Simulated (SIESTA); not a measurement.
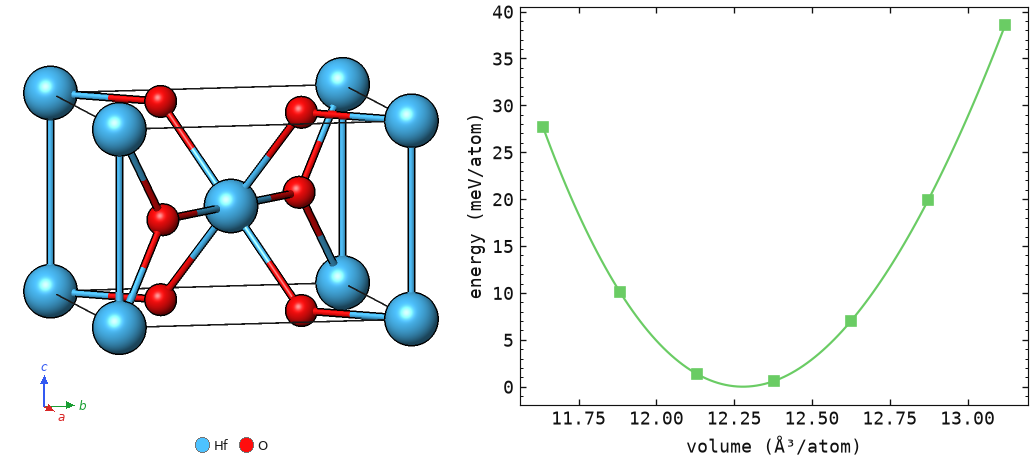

The picture above shows the energy against volume for HfO₂, space group P4_2/mnm (No. 136). The conventional cell is drawn beside the plot.

Structure:
```cif
data_structure
_symmetry_space_group_name_H-M 'P 1'
_symmetry_Int_Tables_number 1
_cell_length_a 4.8135
_cell_length_b 4.8135
_cell_length_c 3.2054
_cell_angle_alpha 90.000
_cell_angle_beta 90.000
_cell_angle_gamma 90.000
_cell_volume 74.27
loop_
_atom_site_label
_atom_site_type_symbol
_atom_site_fract_x
_atom_site_fract_y
_atom_site_fract_z
_atom_site_occupancy
Hf1 Hf 0.50000 0.50000 0.50000 1
Hf2 Hf 0.00000 0.00000 0.00000 1
O1 O 0.80504 0.19496 0.50000 1
O2 O 0.69496 0.69496 0.00000 1
O3 O 0.30504 0.30504 0.00000 1
O4 O 0.19496 0.80504 0.50000 1
```

How it was computed, with SIESTA 5.4.2: DFT in numerical atomic orbitals with pseudopotentials, no spin polarisation; energies at scaled volumes of the given cell, shape and fractions fixed, counted from the fit's minimum, third-order Birch-Murnaghan fit. Level: LDA.

| setting | value |
| --- | --- |
| k mesh | 4×4×6 |
| occupations | Fermi–Dirac |
| smearing width | 0.05 eV |
| potentials | PseudoDojo 0.4 standard, converted to PSML, two zetas on semicore shells |
| program settings | basis DZP, mesh cutoff 800 Ry |

From this curve and the settings, what does the calculation give for the pressure at the same points?

The pressure falls from 14.49 GPa at volume 11.64 Å³/atom to −13.84 GPa at 13.12 Å³/atom, and changes sign near 12.28 Å³/atom.

| volume (Å³/atom) | pressure (GPa) |
| --- | --- |
| 11.64 | 14.49 |
| 11.88 | 8.42 |
| 12.13 | 2.97 |
| 12.38 | −1.92 |
| 12.63 | −6.31 |
| 12.87 | −10.26 |
| 13.12 | −13.84 |

Note: mulliken charges mean little with such far-reaching orbitals; short basis over semicore shells; the atomic fractions, and in a volume scan the shape, are frozen while scaling, which makes layered, chain and framework solids too stiff.

The LDA equation of state behind this (6 atoms in its input) needed 14 min of wall time on one thread of Arm Neoverse V1. The host was shared, so the time is rough.
